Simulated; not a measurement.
**CuI: density, localisation and related maps**

The calculation's input:

```
crystal:
  lattice:
    - [2.23428585, 1.2899655369, 6.8055954092]
    - [-2.23428585, 1.2899655369, 6.8055954092]
    - [0.0, -2.5799310739, 6.8055954092]
  atoms:
    - { symbol: Cu, position: [0.1242824541, 0.1242824541, 0.1242824541] }
    - { symbol: Cu, position: [0.8757175459, 0.8757175459, 0.8757175459] }
    - { symbol: I, position: [0.0, 0.0, 0.0] }
    - { symbol: I, position: [0.5, 0.5, 0.5] }
basis:
  ecutwfc: 420
kpoints:
  mp_grid: { grid: [12, 12, 12] }
hamiltonian:
  xc: pbe
scf:
  occupations: { method: gaussian, width: 0.1 }
output:
  forces: true
  stress: true
  eigenvalues: true
  write_density: true
  write_potential: true
  elf: true
  volumetric_format: npy
relax:
  adjacent_minimum: "off"
  f_tol: 0.005
  max_steps: 80
  cell: { stress_tol: 0.05 }
```

Launched as:

```sh
dft run input.yaml --threads 1 --pin off --max-ram 2560MiB --backend cpu --events-out ev --progress --plain --runs-dir out
```

Below, planes, directions and counts refer to the conventional cell (a = 4.46 Å, b = 4.46 Å, c = 20.54 Å, α = 90.00°, β = 90.00°, γ = 120.00°).

The fields are those of the run's last geometry, not of the input's.

Space group R-3m; computed without spin polarisation.

Level of theory: DFT PBE, scalar-relativistic, plane waves, PAW.

Core electrons are frozen (PAW), and the valence fields are smoothed inside the atomic spheres.

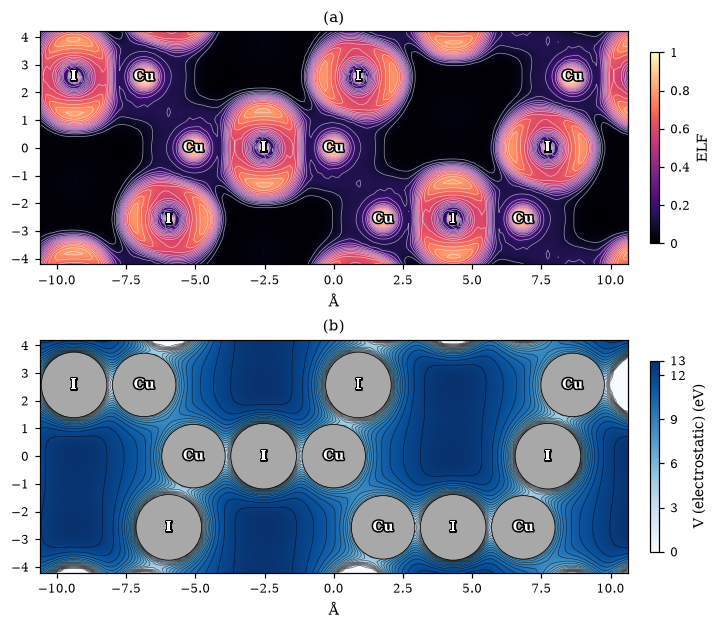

Figure 1. (a) electron localisation function; (b) electrostatic potential energy of an electron on the (110) plane of the conventional cell. Grey discs cover the atomic cores in the potential map.

> Read the bonding off the picture.

- The plane passes through Cu and I nuclei.
- Cu–I (2.53 Å): the ELF is about 0.50 at the midpoint.
- Cu–I (2.72 Å): the ELF is about 0.45 at the midpoint.
- The features right at Cu lie inside the PAW spheres, where the map follows smoothed inner orbitals and isn't to be read closely.
- Outside the cores the potential energy rises away from the atoms and is highest about 2.6 Å from the nearest atoms; its zero is arbitrary.

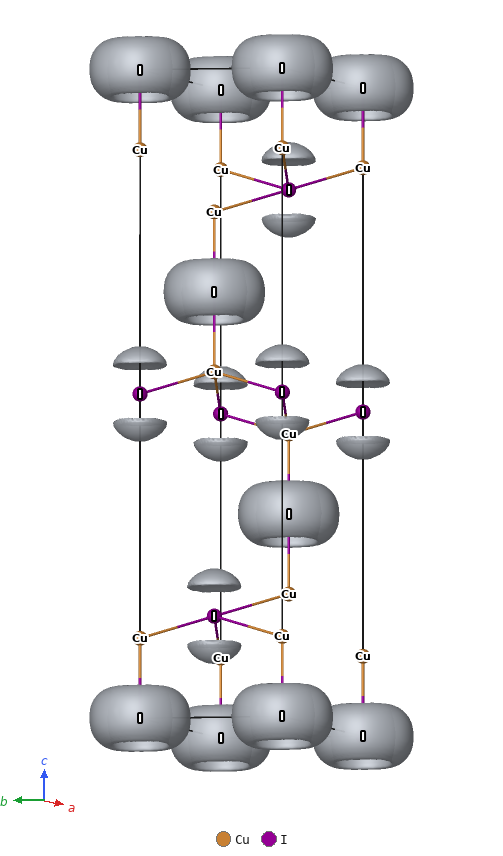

Figure 2. Isosurface of the electron localisation function at 0.7 (grey), seen at an oblique angle. Only the valence region is drawn (cores and ρ < 0.01 e/Å³ removed). Sticks mark near contacts.

> Identify the bonds, lone pairs and shells in this picture.

The surface consists of six lobes on I, pointing away from the bonds (lone pairs) and three regions wrapped around I (the valence shell of each), counted in one cell of 12 atoms. Any copies at cell faces, edges or corners count once.

> Does the calculation make it a metal, or give it a gap?

It has no gap at the Fermi level in this calculation; for some compounds with open d or f shells that is a failure of the functional, or of the magnetic order tried, and not a property.

The PBE cell relaxation behind this (4 atoms in its input) needed 4.9 min of wall time on one thread of Arm Neoverse V1. The host was shared, and the program was a development build.
